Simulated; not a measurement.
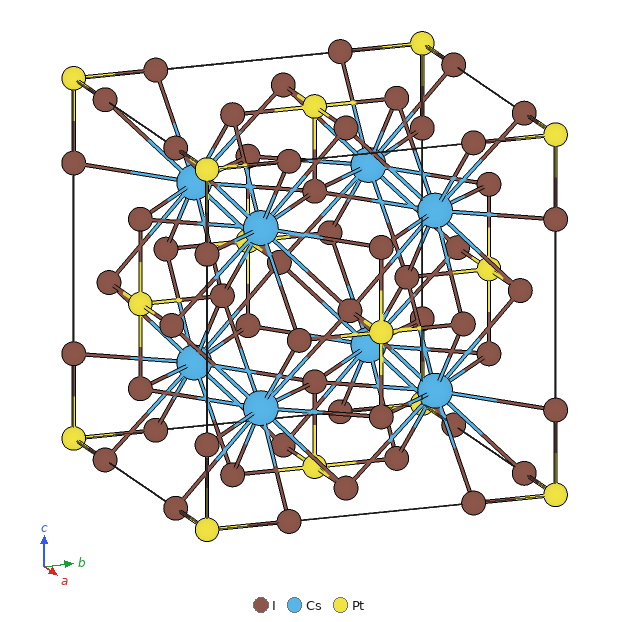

A ball-and-stick rendering, viewed slightly off an axis. Thin lines show the conventional unit cell, with boundary atoms drawn in all their periodic places.

Lattice: a = 11.478 Å, b = 11.478 Å, c = 11.478 Å, α = 90.00°, β = 90.00°, γ = 90.00°.

The composition is Cs$_{2}$PtI$_{6}$.

### State the lattice type.

Face-centred cubic.

### What is Cs bonded to?

Each Cs has twelve I in a cuboctahedral arrangement at about 4.1 Å.

### In how many dimensions do the bonds extend?

With all bonds counted the structure is a three-dimensional framework. Leaving out the bonds to Cs, what remains is separate PtI6 groups.

The structure is a structure as deposited in the Crystallography Open Database, scaled to 103.1 % of the listed volume; no relaxation was done. An electronic-structure calculation with the program was run on it.

Timing: the run behind this (9 atoms in its input) needed 3.2 min (wall time) on one thread (processor not recorded). The program was a development build.
